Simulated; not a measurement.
Consider MgO2.

The calculation's input:

```
crystal:
  lattice:
    - [1.6153888821, 0.932645206, 3.5171184822]
    - [-1.6153888821, 0.932645206, 3.5171184822]
    - [0.0, -1.8652904119, 3.5171184822]
  atoms:
    - { symbol: Mg, position: [0.0, 0.0, 0.0] }
    - { symbol: O, position: [0.571214, 0.571214, 0.571214] }
    - { symbol: O, position: [0.428786, 0.428786, 0.428786] }
hamiltonian:
  xc: lda
  pseudopotentials: { kind: paw }
kpoints:
  mp_grid: { grid: [8, 8, 8] }
scf:
  occupations: { method: fermi_dirac, width: 0.05 }
output:
  forces: true
  stress: true
  eigenvalues: true
  write_density: true
  write_potential: true
  elf: true
  volumetric_format: npy
```

Launched as:

```sh
dft run input.yaml --threads 2 --pin off --max-ram 5632MiB --backend cpu --events-out ev --progress --plain --runs-dir out
```

Below, planes, directions and counts refer to the conventional cell (a = 3.23 Å, b = 3.23 Å, c = 10.55 Å, α = 90.00°, β = 90.00°, γ = 120.00°).

Space group R-3m; a structure from a database of computed crystals, not necessarily the ambient phase; not relaxed (largest force 0.5 eV/Å); computed pressure about −12 GPa in this cell.

Computed with Kohn-Sham DFT of a periodic cell, LDA, built-in PAW.

What can the converged valence pseudo-density and electron localisation function tell about the bonding?

Answer. O–O (1.50 Å): the density is about 1.6 e/Å³ at the midpoint; the ELF peaks at about 0.70 between the atoms.

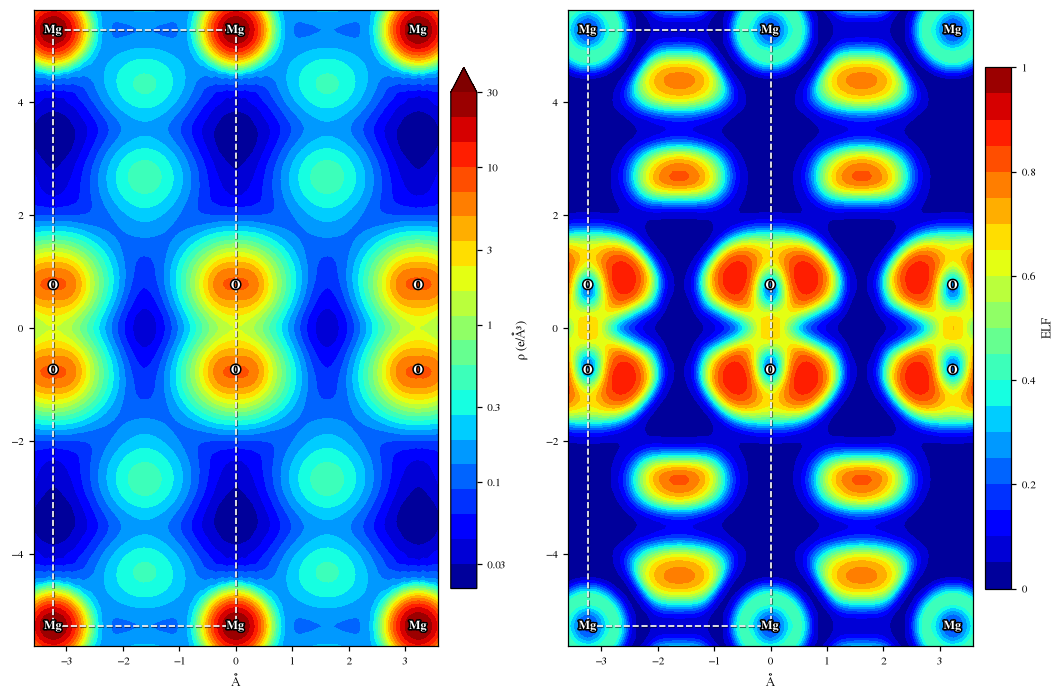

Computed valence pseudo-density and electron localisation function on the (100) plane of the conventional cell, in this order. Atoms just off the plane (Mg, 0.9 Å away and O, 0.9 Å away) can leave unmarked features too.

The density is the valence pseudo-density of a PAW calculation; it isn't the true density close to the nuclei.
